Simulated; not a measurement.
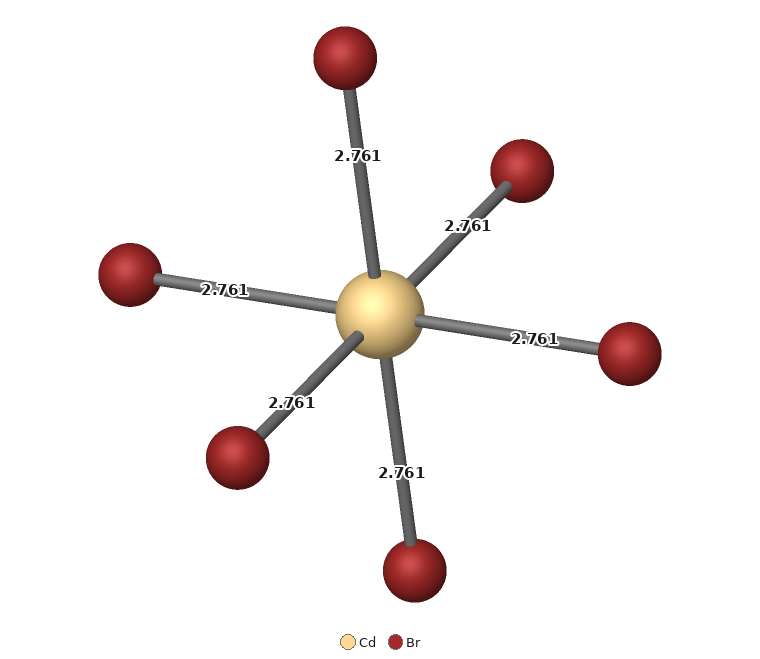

The surroundings of site Cd1 (at 0.000, 0.000, 0.000) in CdBr$_{2}$ (R-3m, No. 166), with bond lengths in Å.

Origin of the cell: a calculation's input that goes back to an entry of the Crystallography Open Database (an earlier step may have relaxed or displaced it).

```
CELL_PARAMETERS angstrom
3.95000 0.00000 0.00000
-1.97500 3.42080 0.00000
0.00000 0.00000 18.66999
ATOMIC_POSITIONS crystal
Cd 0.00000 0.00000 0.00000
Br 0.33333 0.66667 0.91667
Br 0.00000 0.00000 0.75000
Cd 0.66667 0.33333 0.33333
Br 0.00000 0.00000 0.25000
Br 0.66667 0.33333 0.08333
Cd 0.33333 0.66667 0.66667
Br 0.66667 0.33333 0.58333
Br 0.33333 0.66667 0.41667
```

Bond valence s = exp((R0 − d)/b), R0 fitted to published crystal structures with b = 0.37 Å; R0 in Å: Cd2+–Br 2.347.

Q: Calculate the bond-valence sum of Cd1 from the bonds drawn.

A: 6 × 0.327 = 1.96 v.u., against a formal valence of 2: a close match.

Q: And over the whole structure?

A:
```json
{"site": "Cd1", "x, y, z": "0.000, 0.000, 0.000", "formal valence": "+2", "bond-valence sum": "1.97", "difference": "-0.03"}
{"site": "Br1", "x, y, z": "0.333, 0.667, 0.917", "formal valence": "−1", "bond-valence sum": "0.99", "difference": "-0.01"}
```

These sums include all anions within 5 Å. The global instability index (root mean square of the differences over all atoms) is 0.02 v.u.: little strain. The cell was not relaxed for this table, and a volume that is off by a few per cent shifts all sums together.
